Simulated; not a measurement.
The structure in question:

```
Ba Zr O
1.0
     4.19134    0.00000    0.00000
     0.00000    4.19134    0.00000
     0.00000    0.00000    4.19134
Ba Zr O
1 1 3
Cartesian
  0.0000 0.0000 0.0000
  2.0957 2.0957 2.0957
  0.0000 2.0957 2.0957
  2.0957 0.0000 2.0957
  2.0957 2.0957 0.0000
```

Q: Say what kind of structure these coordinates give.

A: Its composition is BaZrO$_{3}$. The structure has Pm-3m (No. 221) symmetry and a primitive cubic lattice. The arrangement is known as cubic perovskite. In the cell are 1 Ba, 1 Zr, 3 O, which makes 1 formula unit. The polyhedra are ZrO6 octahedra; they share corners. Ba bonds to twelve O in a cuboctahedral arrangement at 2.96 Å. The Zr atoms are each bonded to six O in an octahedral arrangement at 2.10 Å. The coordination shell of O holds four Ba and two Zr in a distorted octahedral arrangement (2.96 Å to Ba, 2.10 Å to Zr). The bonds build a three-dimensional framework.

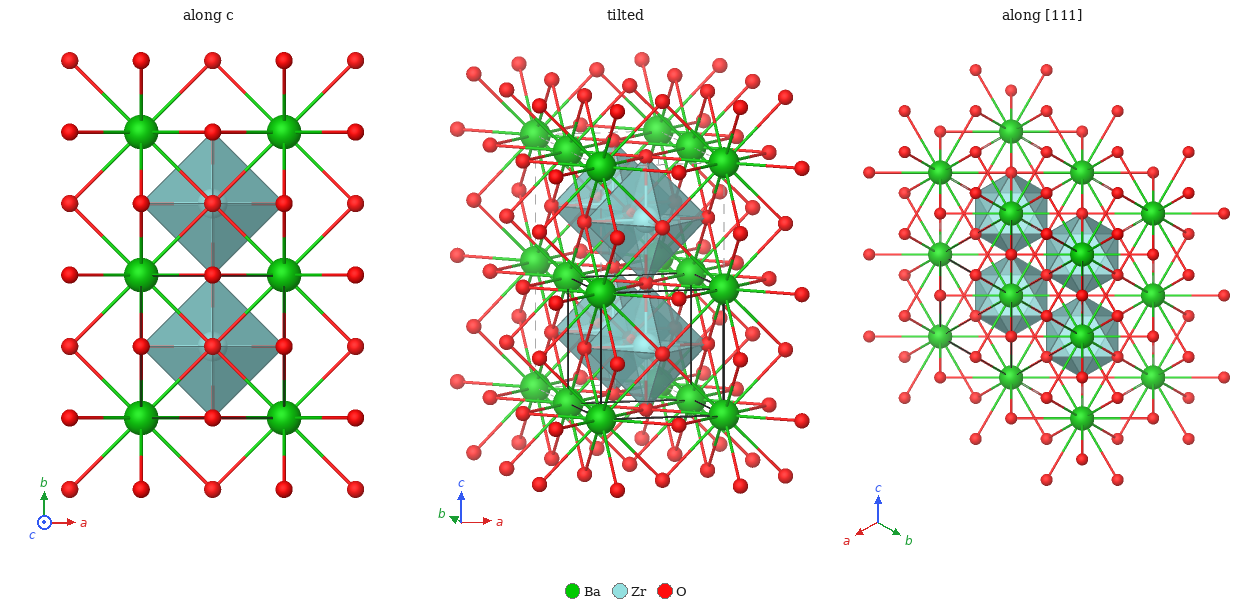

Drawn in the polyhedral manner and seen along the c axis, slightly off an axis and along [111]. A block of 1×2×2 cells is shown, with one conventional unit cell in solid outline. A few atoms beyond the faces are included.

The model was built from a structure as deposited in the Crystallography Open Database. The atoms were relaxed in a fixed cell with DFT, PBE, plane-wave PAW, scalar-relativistic, frozen cores.

At this level of theory the cell isn't at rest (compressed, at 4 GPa), so its distances can differ from those at equilibrium, the more so the softer the solid.

Run time: the run behind this (5 atoms in its input) took 1.4 s of wall time on one thread of AMD EPYC 9R14 (Zen 4), with a peak memory of 0.39 GiB. Launch command: `dft run input.yaml --threads 1 --pin off --max-ram 3072MiB --backend cpu --events-out ev --progress --plain --runs-dir out`. The host was shared with other jobs. The program was a development build.
